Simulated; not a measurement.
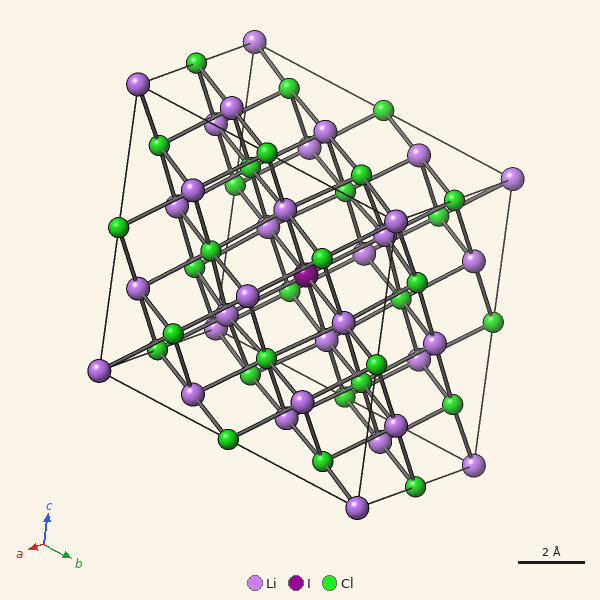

View slightly off an axis, drawn as a ball-and-stick model. The frame is the supercell; atoms at its boundary are shown with their periodic copies. The host is LiCl, in a cell of 32 sites, and the cell is neutral.

**What kind of defect was put in?**

Iodine on a chlorine site (a substitutional impurity). It is bonded to six Li in an octahedral arrangement at about 2.7 Å.

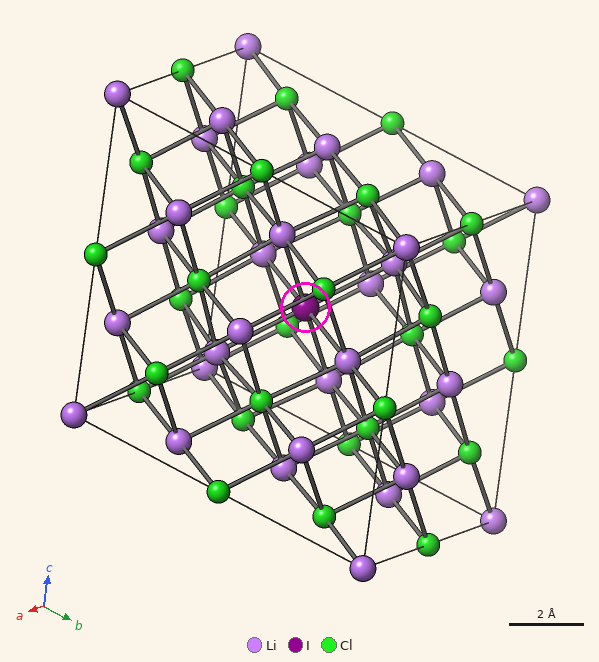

The same cell with a ring at the defect's site.

The atoms were relaxed in the host's cell with the program, DFT PBE, scalar-relativistic, plane waves, PAW.

The PBE relaxation behind this (32 atoms in its input) took 12 s of wall time on 4 threads of Arm Neoverse V2, with a peak memory of 1.1 GiB. The machine was shared, and the program was a development build.
